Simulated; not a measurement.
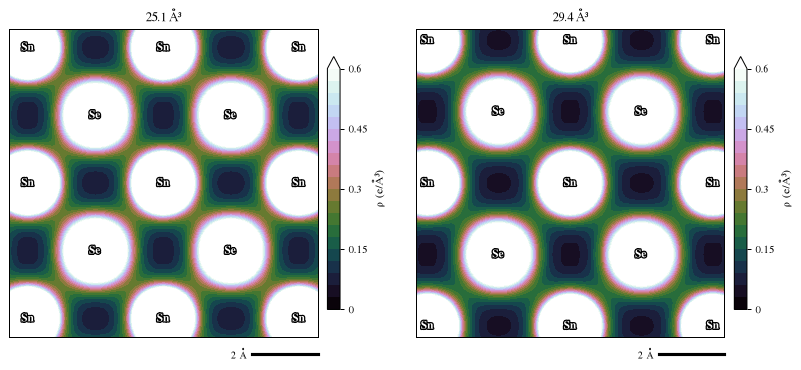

SnSe. The valence electron density of cells scaled evenly to different volumes (given per atom above each panel), on the (101) plane of each (indices in the axes of the cell below), at one length scale and on one colour scale.

Theory: DFT PBE+D3(BJ), scalar-relativistic, plane waves, PAW.

Core electrons are frozen (PAW), and the valence fields are smoothed inside the atomic spheres.

The largest cell:

```yaml
crystal:
  lattice:
    - [0.00000, 3.08525, 3.08525]
    - [3.08525, 0.00000, 3.08525]
    - [3.08525, 3.08525, 0.00000]
  atoms:
    - { symbol: Sn, position: [0.00000, 0.00000, 0.00000] }
    - { symbol: Se, position: [0.50000, 0.50000, 0.50000] }
```

| volume (Å³/atom) | Sn–Se contact in the plane (Å) | ρ at its midpoint (e/Å³) | pressure (GPa) | gap on the mesh (eV) | 
| --- | --- | --- | --- | --- |
| 25.10 | 2.928 | 0.258 | 3.8 | 0.43 | 
| 26.70 | 2.989 | ? | ? | ? | 
| 29.37 | 3.085 | 0.201 | −3.6 | 0.28 | 

Estimate the missing row, and compare with the calculation.

Answer. Over the known rows ln ρ falls by 1.59 per Å of Sn–Se distance (the line through the two), which gives 0.234 e/Å³ at 2.989 Å; the calculation gives 0.234 e/Å³. For the pressure, a straight line in volume between the neighbouring rows gives 1.0 GPa; the calculation gives 0.0, lower because pressure rises ever faster on compression. For the gap on the mesh, a straight line in volume between the neighbouring rows gives 0.37 eV; the calculation gives 0.52.

Wall-clock times with 2 atoms in the input: PBE+D3(BJ) single point (2 runs), 2.9 to 3.2 s each; PBE+D3(BJ) cell relaxation, 12 s. They ran on one thread of Arm Neoverse V2. Launch command: `dft run input.yaml --threads 1 --pin off --max-ram 2560MiB --backend cpu --events-out ev --progress --plain --runs-dir out`. This isn't a like-for-like benchmark. The hosts were shared, and the program was a development build.
